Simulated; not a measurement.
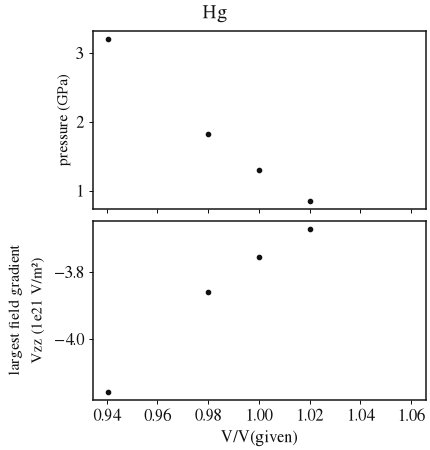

The figure shows the pressure and largest field gradient Vzz against V/V(given) for Hg, space group C2/m (No. 12).

Cell as given: a = 3.029 Å, b = 3.029 Å, c = 3.060 Å, α = 94.82°, β = 94.82°, γ = 84.97°; 1 atom.

Computed with an electronic-structure code: periodic Kohn-Sham DFT of a crystal at fixed atoms, scaled to the stated factor times the given cell; pressure positive in compression. Level: PBE, no spin-orbit coupling.

```
       setting            value
        method  frozen-core PAW
    relativity           scalar
        k mesh         11×11×11
   occupations      Fermi–Dirac
smearing width          0.05 eV
   wave cutoff           420 eV
       PAW set           soft_2
```

V(given) is 27.79 Å³/atom.

The point at V/V(given) 1.060 is left out of the plot. What does the calculation give there?

```
V/V(given)  pressure (GPa)  largest field gradient Vzz (1e21 V/m²)
     1.060           0.139                                  -3.551
```

Caveats: field gradient without spin-orbit coupling on heavy atoms; no gap: field gradients move with the k mesh; no spin-orbit coupling on heavy atoms; the volumes run don't bracket the minimum of the energy, so any equilibrium value is extrapolated; the atomic fractions, and in a volume scan the shape, are frozen while scaling, which makes layered, chain and framework solids too stiff.

Time and hardware: 5 timed runs behind this needed 5.5 to 12 s of wall time each (median 6.4 s), on one thread (processor not recorded). The program was a development build.
